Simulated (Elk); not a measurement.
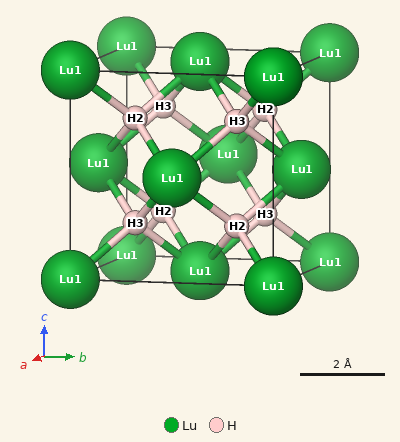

The structure as given in the input (ball-and-stick view of the cell 4 times as large as that of the calculation, set on its symmetry axes, seen slightly off an axis; atoms are numbered from 1 in the order of the input). Near neighbours in the crystal (not all of them lie inside the picture): Lu has 8 H at 2.18 Å; H has 4 Lu at 2.18 Å.

## Run report: LuH2, single-point calculation

- system: LuH2 (Fm-3m, 3 atoms in the cell)
- method: DFT, PBEsol, all-electron APW+lo, core hole, Dirac cores, scalar-relativistic bands, no spin polarisation (Elk 11.2.3 (patched build))

The structure derives from an entry of the Crystallography Open Database. It belongs to a series of runs on one base structure; here: hole of 0.5 electron in 3d5/2 of atom 1 (Lu).

Input (elk.in):
```
tasks
  0

xctype
  22

rgkmax
  7.0

gmaxvr
  12.0

lmaxapw
  8

lmaxo
  6

lmaxi
  3

nrmtscf
  1.5

nempty
  5

epspot
  1e-06

epsengy
  1e-05

maxscl
  120

lradstp
  4

swidth
  0.001

sppath
  './'

avec
  0.00000000000 4.75549579262 4.75549579262
  4.75549579262 0.00000000000 4.75549579262
  4.75549579262 4.75549579262 0.00000000000

atoms
  2
  'Lu_h1.in'
  1
  0.000000000000 0.000000000000 0.000000000000   0.000 0.000 0.000
  'H.in'
  2
  0.250000000000 0.250000000000 0.250000000000   0.000 0.000 0.000
  0.750000000000 0.750000000000 0.750000000000   0.000 0.000 0.000

ngridk
  7 7 7
```

Species file H.in:
```
 'H'                                        : spsymb
 'hydrogen'                                 : spname
  -1.00000                                  : spzn
   1837.362221                              : spmass
  0.200000E-05    1.3000    39.2132    200    : rminsp, rmt, rmaxsp, nrmt
   1                                        : nstsp
   1   0   1   1.00000  F                   : nsp, lsp, ksp, occsp, spcore
   1                                        : apword
    0.1500   0  F                           : apwe0, apwdm, apwve
   0                                        : nlx
   2                                        : nlorb
   0   2                                    : lorbl, lorbord
    0.1500   0  F                           : lorbe0, lorbdm, lorbve
    0.1500   1  F
   1   2                                    : lorbl, lorbord
    0.1500   0  F                           : lorbe0, lorbdm, lorbve
    0.1500   1  F
```

Hardware: 1 thread of Arm Neoverse V1, 24 GiB of memory available, shared host.

Launch command:
```bash
OMP_NUM_THREADS=1 elk
```

Standard output:
```
┌─────────────────────────────────┐
│ Elk code version 11.2.3 started │
└─────────────────────────────────┘

Info(readinput): the functional depends on the density's gradient
 twice the muffin-tin radial points are taken where nrmtscf is not given

┌──────────────────┐
│ Current task : 0 │
└──────────────────┘

┌──────────────────┐
│ Elk code stopped │
└──────────────────┘
```

INFO.OUT (set-up, first and last loops):
```
┌─────────────────────────┐
│ Elk code version 11.2.3 │
└─────────────────────────┘

All units are atomic (Hartree, Bohr, etc.)

┌─────────────────────────────────────────────────┐
│ Ground-state run starting from atomic densities │
└─────────────────────────────────────────────────┘

Lattice vectors :
   0.000000000       4.755495793       4.755495793
   4.755495793       0.000000000       4.755495793
   4.755495793       4.755495793       0.000000000

Reciprocal lattice vectors :
 -0.6606235797      0.6606235797      0.6606235797
  0.6606235797     -0.6606235797      0.6606235797
  0.6606235797      0.6606235797     -0.6606235797

Unit cell volume      :    215.0886041
Brillouin zone volume :    1.153246656

Muffin-tin inner radius fraction :   0.1000000000E-01

Nuclei treated as point charges

Species : 1 (Lu_h1)
 parameters loaded from : Lu_h1.in
 name : lutetium
 nuclear charge    :   -71.00000000
 electronic charge :    71.00000000
 atomic mass :    318945.3298
 muffin-tin radius :    2.600000000
 number of radial points in muffin-tin :   1049
 inner part over the whole radius :   0.9761771181E-02
 number on inner part of muffin-tin    :    757
 approximate nuclear radius :   0.9954169502E-04
 number of mesh points to nuclear radius :    407
 atomic positions (lattice), magnetic fields (Cartesian) :
  1 :   0.00000000  0.00000000  0.00000000    0.00000000  0.00000000  0.00000000

Species : 2 (H)
 parameters loaded from : H.in
 name : hydrogen
 nuclear charge    :   -1.000000000
 electronic charge :    1.000000000
 atomic mass :    1837.362221
 muffin-tin radius :    1.300000000
 number of radial points in muffin-tin :    297
 inner part over the whole radius :   0.9477365502E-02
 number on inner part of muffin-tin    :    197
 approximate nuclear radius :   0.2766748019E-04
 number of mesh points to nuclear radius :     66
 atomic positions (lattice), magnetic fields (Cartesian) :
  1 :   0.25000000  0.25000000  0.25000000    0.00000000  0.00000000  0.00000000
  2 :  -0.25000000 -0.25000000 -0.25000000    0.00000000  0.00000000  0.00000000

Total number of atoms per unit cell :    3
Total muffin-tin volume :    92.02772080
 ratio of muffin-tin to unit cell volume :   0.4278595847

Spin treatment :
 spin-unpolarised

Number of Bravais lattice symmetries :   48
Number of crystal symmetries         :   48
Crystal has inversion symmetry
Real symmetric eigensolver will be used

k-point grid :      7     7     7
k-point offset :    0.000000000       0.000000000       0.000000000
k-point set is reduced with full crystal symmetry group
Total number of k-points :       20

Muffin-tin radius times maximum |G+k| :    7.000000000
 using average radius
Maximum |G+k| for APW functions       :    4.038461538
Maximum (1/2)|G+k|²                   :    8.154585799
Maximum |G| for potential and density :    12.00000000
Constant for pseudocharge density :    8
 order of it for each species :   15  12
 order of it for pair densities of each species (exact exchange by exxq0 0: 15) :   15   4
Radial integration step length :    4

G-vector grid sizes :     27    27    27
Number of G-vectors :     6231

Maximum angular momentum used for
 APW functions            :    8
 outer part of muffin-tin :    6
 inner part of muffin-tin :    3

Total nuclear charge    :   -73.00000000
Total core charge       :    45.50000000
Total valence charge    :    27.50000000
Total excess charge     :    0.000000000
Total electronic charge :    73.00000000

Effective Wigner radius, rₛ :   0.8893416746

Number of empty states         :     15
Total number of valence states :     30
Total number of core states    :     46

Third-order local-orbitals added for an l without core states : T
Total number of local-orbitals :     50

Exchange-correlation functional :     22     0     0
 PBEsol, Phys. Rev. Lett. 100, 136406 (2008)
 gradient requirement :    1
 generalised gradient approximation (GGA)

Smearing type :    3
 Fermi-Dirac
Smearing width :   0.1000000000E-02
Effective electronic temperature (K) :    315.7750248

Mixing type :    3
 Broyden mixing, J. Phys. A: Math. Gen. 17, L317 (1984)

Kohn-Sham potential initialised from atomic data

┌──────────────────────────────┐
│ Self-consistent loop started │
└──────────────────────────────┘

┌─────────────────┐
│ Loop number : 1 │
└─────────────────┘

Energies :
 Fermi                       :     0.19105221974682
 sum of occupied eigenvalues :     -8919.9165782194
 electron kinetic            :      16216.067842882
 core electron kinetic       :      15703.149881394
 Coulomb                     :     -30468.476033639
 Coulomb potential           :     -24753.815326686
 nuclear-nuclear             :     -1227.6001874035
 electron-nuclear            :     -33746.165223403
 Hartree                     :      4505.2893771682
 Madelung                    :     -18091.568370296
 xc potential                :     -382.16909441605
 exchange                    :     -292.14191321095
 correlation                 :     -4.8220739203220
 electron entropic           :    -0.74404596214262E-04
 total energy                :     -14549.372252292

Charges :
 core                        :    45.50000000
 valence                     :    27.50000000
 interstitial                :    2.758361937
 muffin-tins (core leakage)
  species : 1 (Lu_h1)
   atom 1                    :    68.61686367     (  0.1339666227E-05)
  species : 2 (H)
   atom 1                    :   0.8123871988     (   0.000000000    )
   atom 2                    :   0.8123871988     (   0.000000000    )
 total in muffin-tins        :    70.24163806
 total calculated charge     :    73.00002737
 total charge                :    73.00000000
 error                       :   0.2736679984E-04

┌─────────────────┐
│ Loop number : 2 │
└─────────────────┘

Energies :
 Fermi                       :     0.19188123517854
 sum of occupied eigenvalues :     -8919.9920214630
 electron kinetic            :      16215.577976203
 core electron kinetic       :      15702.805754006
 Coulomb                     :     -30468.667101640
 Coulomb potential           :     -24753.660020826
 nuclear-nuclear             :     -1227.6001874035
 electron-nuclear            :     -33746.702163047
 Hartree                     :      4505.6352488100
 Madelung                    :     -18091.837091227
 xc potential                :     -381.90997684068
 exchange                    :     -292.15090452883
 correlation                 :     -4.8222611701235
 electron entropic           :    -0.74411862897251E-04
 total energy                :     -14550.062365548

Charges :
 core                        :    45.50000000
 valence                     :    27.50000000
 interstitial                :    2.757633358
 muffin-tins (core leakage)
  species : 1 (Lu_h1)
   atom 1                    :    68.62015320     (  0.1335471069E-05)
  species : 2 (H)
   atom 1                    :   0.8111067210     (   0.000000000    )
   atom 2                    :   0.8111067210     (   0.000000000    )
 total in muffin-tins        :    70.24236664
 total calculated charge     :    73.00002682
 total charge                :    73.00000000
 error                       :   0.2681829034E-04

RMS change in Kohn-Sham potential (target) :    113.9002096     (  0.1000000000E-05)
Absolute change in total energy (target)   :   0.6901132552     (  0.1000000000E-04)

[... loops left out ...]

┌──────────────────┐
│ Loop number : 20 │
└──────────────────┘

Energies :
 Fermi                       :     0.29340098814403
 sum of occupied eigenvalues :     -8917.2282421516
 electron kinetic            :      16221.607909966
 core electron kinetic       :      15703.601798150
 Coulomb                     :     -30473.491891615
 Coulomb potential           :     -24747.456617107
 nuclear-nuclear             :     -1227.6001874035
 electron-nuclear            :     -33762.623131991
 Hartree                     :      4516.7314277797
 Madelung                    :     -18099.763583062
 xc potential                :     -391.37953501042
 exchange                    :     -292.39814276382
 correlation                 :     -4.8311339634936
 electron entropic           :    -0.74754410114853E-04
 total energy                :     -14549.113333131

Charges :
 core                        :    45.50000000
 valence                     :    27.50000000
 interstitial                :    2.732457504
 muffin-tins (core leakage)
  species : 1 (Lu_h1)
   atom 1                    :    68.81682918     (  0.1199648160E-05)
  species : 2 (H)
   atom 1                    :   0.7253566596     (   0.000000000    )
   atom 2                    :   0.7253566596     (   0.000000000    )
 total in muffin-tins        :    70.26754250
 total calculated charge     :    72.99998728
 total charge                :    73.00000000
 error                       :   0.1271700751E-04

RMS change in Kohn-Sham potential (target) :   0.7049405863E-06 (  0.1000000000E-05)
Absolute change in total energy (target)   :   0.1791722752E-06 (  0.1000000000E-04)

Convergence targets achieved

┌──────────────────┐
│ Loop number : 21 │
└──────────────────┘

Energies :
 Fermi                       :     0.29340098788654
 sum of occupied eigenvalues :     -8917.2282420907
 electron kinetic            :      16221.607909926
 core electron kinetic       :      15703.601798175
 Coulomb                     :     -30473.491891447
 Coulomb potential           :     -24747.456617125
 nuclear-nuclear             :     -1227.6001874035
 electron-nuclear            :     -33762.623131639
 Hartree                     :      4516.7314275954
 Madelung                    :     -18099.763582884
 xc potential                :     -391.37953489200
 exchange                    :     -292.39814275821
 correlation                 :     -4.8311339634296
 electron entropic           :    -0.74754410116462E-04
 total energy                :     -14549.113332997

Charges :
 core                        :    45.50000000
 valence                     :    27.50000000
 interstitial                :    2.732457504
 muffin-tins (core leakage)
  species : 1 (Lu_h1)
   atom 1                    :    68.81682918     (  0.1199649638E-05)
  species : 2 (H)
   atom 1                    :   0.7253566599     (   0.000000000    )
   atom 2                    :   0.7253566599     (   0.000000000    )
 total in muffin-tins        :    70.26754250
 total calculated charge     :    72.99998728
 total charge                :    73.00000000
 error                       :   0.1271700869E-04

┌──────────────────────────────┐
│ Self-consistent loop stopped │
└──────────────────────────────┘

Wrote STATE.OUT
```

File EVALCORE.OUT:
```
Species :    1 (Lu_h1), atom :    1
 n =  1, l =  0, k =  1 :   -2321.247808
 n =  2, l =  0, k =  1 :   -395.5883787
 n =  2, l =  1, k =  1 :   -377.6366460
 n =  2, l =  1, k =  2 :   -336.5769365
 n =  3, l =  0, k =  1 :   -89.77606699
 n =  3, l =  1, k =  1 :   -81.87012261
 n =  3, l =  1, k =  2 :   -73.06167316
 n =  3, l =  2, k =  2 :   -59.69774233
 n =  3, l =  2, k =  3 :   -57.76890700
 n =  4, l =  0, k =  1 :   -17.59618414
 n =  4, l =  1, k =  1 :   -14.36178270
 n =  4, l =  1, k =  2 :   -12.34486017
 n =  4, l =  2, k =  2 :   -7.026127468
 n =  4, l =  2, k =  3 :   -6.655407379

Species :    2 (H), atom :    1

Species :    2 (H), atom :    2
```

File LINENGY.OUT:
```
Species : 1 (Lu_h1), atom : 1
 APW functions :
  l = 0, energy derivative = 0 :   0.1500000000
  l = 1, energy derivative = 0 :   0.1500000000
  l = 2, energy derivative = 0 :   0.1500000000
  l = 3, energy derivative = 0 :   0.1500000000
  l = 4, energy derivative = 0 :   0.1500000000
  l = 5, energy derivative = 0 :   0.1500000000
  l = 6, energy derivative = 0 :   0.1500000000
  l = 7, energy derivative = 0 :   0.1500000000
  l = 8, energy derivative = 0 :   0.1500000000
 local-orbital functions :
  l.o. = 1, l = 0, energy derivative = 0 :   0.1500000000
  l.o. = 1, l = 0, energy derivative = 1 :   0.1500000000
  l.o. = 2, l = 1, energy derivative = 0 :   0.1500000000
  l.o. = 2, l = 1, energy derivative = 1 :   0.1500000000
  l.o. = 3, l = 2, energy derivative = 0 :   0.1500000000
  l.o. = 3, l = 2, energy derivative = 1 :   0.1500000000
  l.o. = 4, l = 3, energy derivative = 0 :   0.1500000000
  l.o. = 4, l = 3, energy derivative = 1 :   0.1500000000
  l.o. = 5, l = 3, energy derivative = 0 :   0.1500000000
  l.o. = 5, l = 3, energy derivative = 0 :  -0.6462660383E-01
  l.o. = 6, l = 0, energy derivative = 0 :   0.1500000000
  l.o. = 6, l = 0, energy derivative = 0 :   -1.865009661
  l.o. = 7, l = 1, energy derivative = 0 :   0.1500000000
  l.o. = 7, l = 1, energy derivative = 0 :  -0.7619755313
  l.o. = 8, l = 3, energy derivative = 0 :   0.1500000000
  l.o. = 8, l = 3, energy derivative = 1 :   0.1500000000
  l.o. = 8, l = 3, energy derivative = 2 :   0.1500000000

Species : 2 (H), atom : 1
 APW functions :
  l = 0, energy derivative = 0 :   0.1500000000
  l = 1, energy derivative = 0 :   0.1500000000
  l = 2, energy derivative = 0 :   0.1500000000
  l = 3, energy derivative = 0 :   0.1500000000
  l = 4, energy derivative = 0 :   0.1500000000
  l = 5, energy derivative = 0 :   0.1500000000
  l = 6, energy derivative = 0 :   0.1500000000
  l = 7, energy derivative = 0 :   0.1500000000
  l = 8, energy derivative = 0 :   0.1500000000
 local-orbital functions :
  l.o. = 1, l = 0, energy derivative = 0 :   0.1500000000
  l.o. = 1, l = 0, energy derivative = 1 :   0.1500000000
  l.o. = 2, l = 1, energy derivative = 0 :   0.1500000000
  l.o. = 2, l = 1, energy derivative = 1 :   0.1500000000
  l.o. = 3, l = 0, energy derivative = 0 :   0.1500000000
  l.o. = 3, l = 0, energy derivative = 1 :   0.1500000000
  l.o. = 3, l = 0, energy derivative = 2 :   0.1500000000
  l.o. = 4, l = 1, energy derivative = 0 :   0.1500000000
  l.o. = 4, l = 1, energy derivative = 1 :   0.1500000000
  l.o. = 4, l = 1, energy derivative = 2 :   0.1500000000

Species : 2 (H), atom : 2
 APW functions :
  l = 0, energy derivative = 0 :   0.1500000000
  l = 1, energy derivative = 0 :   0.1500000000
  l = 2, energy derivative = 0 :   0.1500000000
  l = 3, energy derivative = 0 :   0.1500000000
  l = 4, energy derivative = 0 :   0.1500000000
  l = 5, energy derivative = 0 :   0.1500000000
  l = 6, energy derivative = 0 :   0.1500000000
  l = 7, energy derivative = 0 :   0.1500000000
  l = 8, energy derivative = 0 :   0.1500000000
 local-orbital functions :
  l.o. = 1, l = 0, energy derivative = 0 :   0.1500000000
  l.o. = 1, l = 0, energy derivative = 1 :   0.1500000000
  l.o. = 2, l = 1, energy derivative = 0 :   0.1500000000
  l.o. = 2, l = 1, energy derivative = 1 :   0.1500000000
  l.o. = 3, l = 0, energy derivative = 0 :   0.1500000000
  l.o. = 3, l = 0, energy derivative = 1 :   0.1500000000
  l.o. = 3, l = 0, energy derivative = 2 :   0.1500000000
  l.o. = 4, l = 1, energy derivative = 0 :   0.1500000000
  l.o. = 4, l = 1, energy derivative = 1 :   0.1500000000
  l.o. = 4, l = 1, energy derivative = 2 :   0.1500000000
```

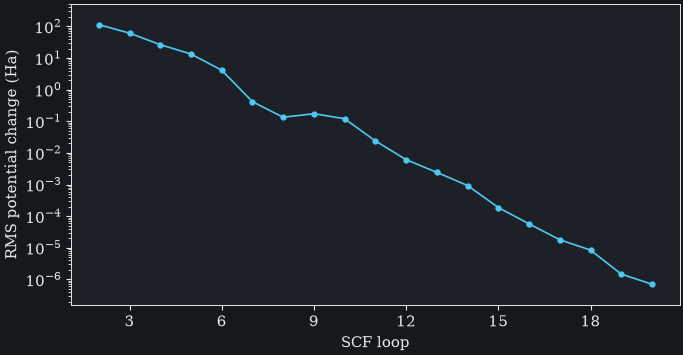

Convergence of the self-consistent field: RMS potential change against the SCF loop. The residual falls almost steadily, with no more than small rises.

Key numbers:

- outcome: converged
- space group (tolerance 0.01 Å): Fm-3m (225)
- total energy: −14549.113333 hartree
- Fermi energy: 0.293401 hartree
- wall time: 17 s
- peak memory: 0.05 GiB
